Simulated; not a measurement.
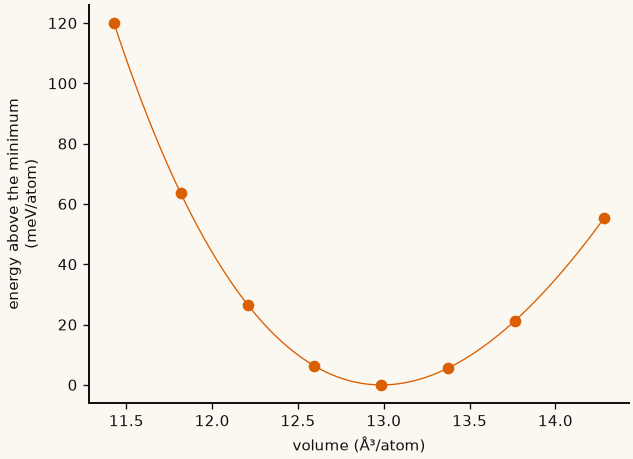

Plotted: energy above the minimum against volume for BaTiO₃, space group Pm-3m (No. 221).

The given structure:
```cif
data_structure
_symmetry_space_group_name_H-M 'P 1'
_symmetry_Int_Tables_number 1
_cell_length_a 4.0192
_cell_length_b 4.0192
_cell_length_c 4.0192
_cell_angle_alpha 90.000
_cell_angle_beta 90.000
_cell_angle_gamma 90.000
_cell_volume 64.93
loop_
_atom_site_label
_atom_site_type_symbol
_atom_site_fract_x
_atom_site_fract_y
_atom_site_fract_z
_atom_site_occupancy
Ba1 Ba 0.50000 0.50000 0.50000 1
Ti1 Ti 0.00000 0.00000 0.00000 1
O1 O 0.50000 0.00000 0.00000 1
O2 O 0.00000 0.50000 0.00000 1
O3 O 0.00000 0.00000 0.50000 1
```

Computed with an electronic-structure code: third-order Birch-Murnaghan fit to density functional energies at scaled volumes of the given relaxed cell, shape and atoms relaxed at each volume (as far as symmetry leaves them free); energies count from the fitted minimum; plane waves with PAW datasets, Γ-centred k mesh. Level: PBE, no spin polarisation.

- wave cutoff: 420 eV
- k mesh: 8×8×8
- occupations: Gaussian
- smearing width: 0.02 eV

From this curve and the settings, what does the calculation give for the pressure and gap on the k mesh at the same points?

The pressure falls from 27.75 GPa at volume 11.427 Å³/atom to −12.51 GPa at 14.284 Å³/atom, and changes sign near 12.99 Å³/atom. The gap on the k mesh stays open and runs from 2.009 eV at volume 11.427 Å³/atom to 1.577 eV at 14.284 Å³/atom.

```json
{"volume (Å³/atom)": "11.427", "pressure (GPa)": "27.75", "gap on the k mesh (eV)": "2.009"}
{"volume (Å³/atom)": "11.817", "pressure (GPa)": "19.00", "gap on the k mesh (eV)": "1.984"}
{"volume (Å³/atom)": "12.207", "pressure (GPa)": "11.59", "gap on the k mesh (eV)": "1.916"}
{"volume (Å³/atom)": "12.596", "pressure (GPa)": "5.32", "gap on the k mesh (eV)": "1.849"}
{"volume (Å³/atom)": "12.986", "pressure (GPa)": "0.00", "gap on the k mesh (eV)": "1.784"}
{"volume (Å³/atom)": "13.375", "pressure (GPa)": "-4.51", "gap on the k mesh (eV)": "1.720"}
{"volume (Å³/atom)": "13.765", "pressure (GPa)": "-8.32", "gap on the k mesh (eV)": "1.658"}
{"volume (Å³/atom)": "14.284", "pressure (GPa)": "-12.51", "gap on the k mesh (eV)": "1.577"}
```

Wall time of the runs with 5 atoms in the input, where recorded: PBE single point (7 runs), 2.2 to 2.6 s each on one thread of Intel Xeon Platinum 8488C (Sapphire Rapids); PBE cell relaxation, 13 s on 2 threads of Arm Neoverse V1. Launch command of the longest: `dft run input.yaml --threads 2 --pin off --max-ram 5120MiB --backend cpu --events-out ev --progress --plain --runs-dir out`. Each time covers all that its run computed. The hosts were shared, so the times are rough. The program was a development build.
